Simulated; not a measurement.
# CdF$_{2}$: what the fields show

Input

```
crystal:
  lattice:
    - [5.809140533, 0.0, 0.0]
    - [0.0, 3.5271530389, 0.0]
    - [0.0, 0.0, 6.8889284231]
  atoms:
    - { symbol: Cd, position: [0.7466779863, 0.25, 0.1113657655] }
    - { symbol: Cd, position: [0.2466779863, 0.25, 0.3886342345] }
    - { symbol: Cd, position: [0.2533220137, 0.75, 0.8886342345] }
    - { symbol: Cd, position: [0.7533220137, 0.75, 0.6113657655] }
    - { symbol: F, position: [0.6422509902, 0.25, 0.4241203613] }
    - { symbol: F, position: [0.1422509902, 0.25, 0.0758796387] }
    - { symbol: F, position: [0.3577490098, 0.75, 0.5758796387] }
    - { symbol: F, position: [0.8577490098, 0.75, 0.9241203613] }
    - { symbol: F, position: [0.519361016, 0.25, 0.8348899091] }
    - { symbol: F, position: [0.019361016, 0.25, 0.6651100909] }
    - { symbol: F, position: [0.480638984, 0.75, 0.1651100909] }
    - { symbol: F, position: [0.980638984, 0.75, 0.3348899091] }
kpoints:
  mp_grid: { grid: [6, 8, 4] }
  band_path:
    path:
      - [0.0, 0.0, 0.0]
      - [0.5, 0.0, 0.0]
      - [0.5, 0.5, 0.0]
      - [0.0, 0.5, 0.0]
      - [0.0, 0.0, 0.5]
      - [0.5, 0.0, 0.5]
      - [0.5, 0.5, 0.5]
      - [0.0, 0.5, 0.5]
    npoints: 1
hamiltonian:
  xc: r2scan
  dispersion: rvv10
scf:
  occupations: { method: fermi_dirac, width: 0.03 }
  n_extra_bands: 7
output:
  forces: true
  stress: true
  eigenvalues: true
  write_density: true
  write_potential: true
  elf: true
  volumetric_format: npy
```

Launched as:

```sh
dft run input.yaml --threads 4 --pin off --max-ram 4608MiB --backend cpu --events-out ev --progress --plain --runs-dir out
```

Below, planes, directions and counts refer to the conventional cell (a = 5.81 Å, b = 3.53 Å, c = 6.89 Å, α = 90.00°, β = 90.00°, γ = 90.00°).

Space group Pnma; a cell that goes back to a database of computed crystals (as listed there, or changed since), not necessarily the ambient phase; started from the database structure prototype, which need not be the ambient phase.

Level of theory: DFT, r2SCAN+rVV10, plane waves, PAW.

The density is the valence pseudo-density of a PAW calculation; it isn't the true density close to the nuclei.

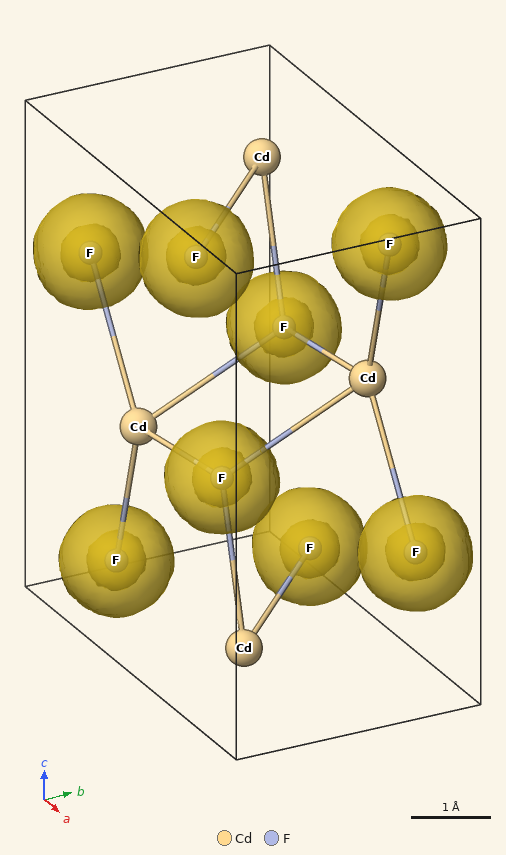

Figure 1. Isosurface of the electron localisation function at 0.75 (yellow), seen at an oblique angle. Core shells and regions of very low density are left out. Sticks mark near contacts.

> Describe the localisation domains.

At this value the surface marks out eight regions wrapped around F (the valence shell of each), counted in one cell of 12 atoms. Regions shared between cells count once. Profiles from the grid: Cd–F (2.24 Å): the ELF peaks at about 0.80 in the valence shell of F, 0.6 Å from its nucleus, and drops to about 0.05 between the two atoms; no localised pair shows between them. Cd–F (2.31 Å): the ELF peaks at about 0.80 in the valence shell of F, 0.6 Å from its nucleus, and drops to about 0.05 between the two atoms (no shared electron pair shows on this line).

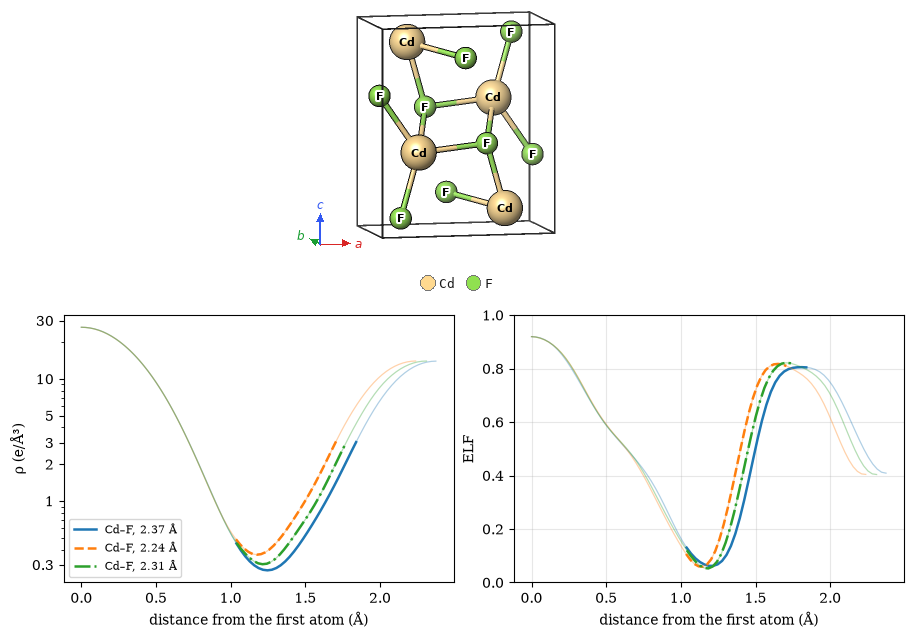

Figure 2. Valence pseudo-density and ELF along straight lines between neighbouring atoms. Thin, pale parts lie inside the atomic spheres. The structure is drawn too.

> What can be read from the curves?

Cd–F (2.37 Å): ρ is about 0.28 e/Å³ halfway; the ELF is about 0.05 at the midpoint; no localised pair shows between them.
Cd–F (2.24 Å): ρ is about 0.38 e/Å³ halfway; the ELF peaks at about 0.80 in the valence shell of F, 0.6 Å from its nucleus, and drops to about 0.05 between the two atoms: no localised pair shows between them.
Cd–F (2.31 Å): ρ at the midpoint is about 0.32 e/Å³; the ELF peaks at about 0.80 in the valence shell of F, 0.6 Å from its nucleus, and drops to about 0.05 between the two atoms (no localised pair shows between them).

> Does the calculation make it a metal, or give it a gap?

It is gapped, with a Kohn–Sham gap of 3.8 eV on the k-point mesh (the band edges may lie off the mesh, which would make the gap smaller).

Cost: the r2SCAN+rVV10 single point behind this (12 atoms in its input) took 33 s (wall time) on 4 threads of Arm Neoverse V2, with a peak memory of 1.2 GiB. The host was shared, and the program was a development build.
